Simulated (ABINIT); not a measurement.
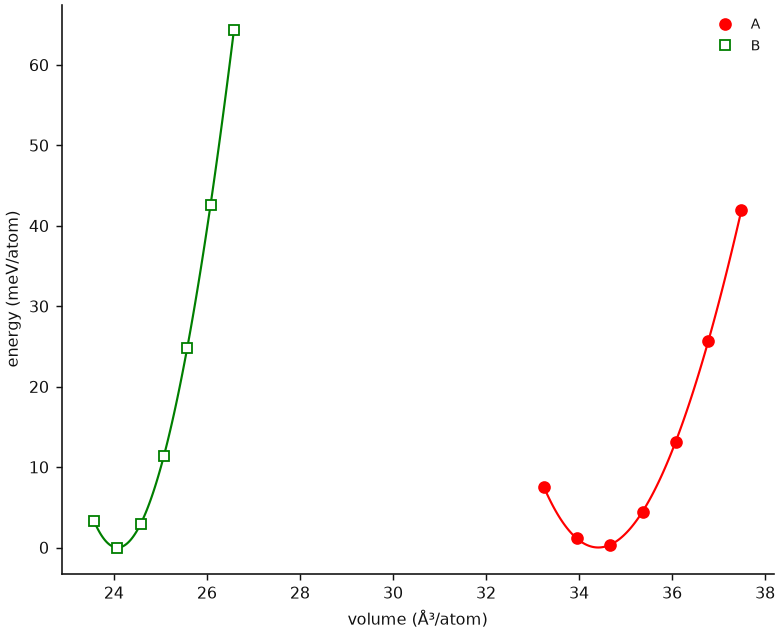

The figure compares two calculations of the energy against volume, each curve from its own zero. The first is for LaBi, space group Fm-3m (No. 225).

The cell holds 2 atoms.

Calculation (ABINIT 10.8.3): plane-wave DFT, no spin polarisation; energies at scaled volumes of the given cell, shape and fractions fixed, counted from the fit's minimum, third-order Birch-Murnaghan fit. Level: LDA.

- k mesh: 7×7×7
- occupations: Fermi–Dirac
- smearing width: 0.05 eV
- potentials: JTH PAW LDA v2.0
- wave cutoff: 544.2 eV
- program settings: ecut fine grid 1088.46 eV

In the second, Bi is replaced by S on all its sites, which gives LaS in the same structure. The second calculation uses k mesh 8×8×8.

Q: Which of A and B is the second calculation, and what did the change do?

A: B. The equilibrium volume falls from 34.41 to 24.08 Å³/atom (−30 %) and the bulk modulus rises from 57.0 to 95.7 GPa (+68 %).

For LaBi, limits of the calculation: pressures at fixed basis lie under the slope of the energies; spin-orbit coupling left out, heavy elements; the cutoff is too low for a sound stress, which is left out.

For LaS, limits of the calculation: pressures at fixed basis lie under the slope of the energies.

V0 and the bulk modulus come from third-order Birch–Murnaghan fits.

Of two timed runs behind this (LDA equation of state; inputs of 2 atoms), the shorter needed 1.7 min of wall time and the longer 2.8 min, on one thread of Arm Neoverse V2. Launch command: `abinit run.abi > log 2>&1`. The hosts were shared, so the times are rough.
